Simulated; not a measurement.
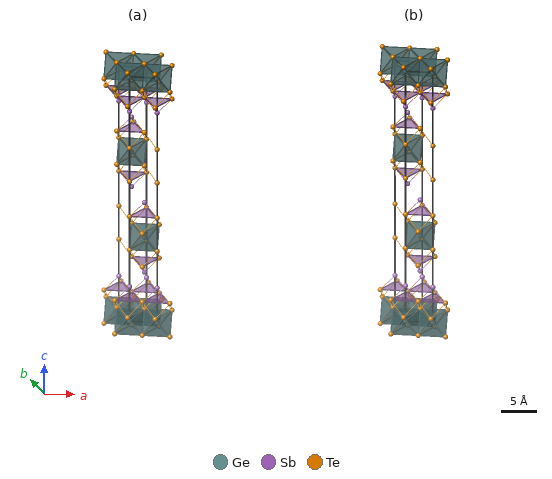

The structure of a crystal of GeSb2Te4 (set up in R-3m) before (left) and after (right) a relaxation, at one scale.

Style: polyhedral. Shown: the conventional cell (3 times the calculation's cell), from a free direction. Lengths and directions refer to the drawn axes.

Case: volume × 0.88, shape and atoms relaxed.

Computed with DFT PBEsol, scalar-relativistic, plane waves, PAW. Settings: plane-wave cutoff 420 eV; k-point mesh 12 × 12 × 12; occupations gaussian; smearing width 0.1 eV; no spin polarisation; cell relaxed at fixed volume; force threshold 0.01 eV/Å; at most 30 steps.

What changed between the two?

The largest moves relative to the cell, 0.013 Å, are those of Te atoms. Largest moves by element: Te 0.013 Å, Sb 0.001 Å. Ge stays in place. The drawn cell changes at constant volume: a = b 3.999 → 3.955 Å (−1.1 %), c 38.493 → 39.350 Å (+2.2 %). Some distances before and after: Sb–Te 2.932 → 2.946 Å, Te–Te 3.109 → 3.117 Å, Ge–Te 2.798 → 2.794 Å. The space group stays R-3m (No. 166). The energy falls by 1.4 meV per atom in 3 accepted moves (5 points after the start). The largest force component goes from 0.11 to 0.0074 eV/Å. The pressure goes from 9.14 to 8.63 GPa. The line search rejected the trial step at point 3 of the run, counted from 0. The SCF was repeated once at an unchanged geometry on a basis and grid sized afresh for the cell, which shifted the energy by less than 0.05 meV per atom at most. Cost: 110 s on 2 threads of AMD EPYC 9R45 96-Core Processor (Zen 5), with other jobs on the host, peak memory 1.6 GiB.
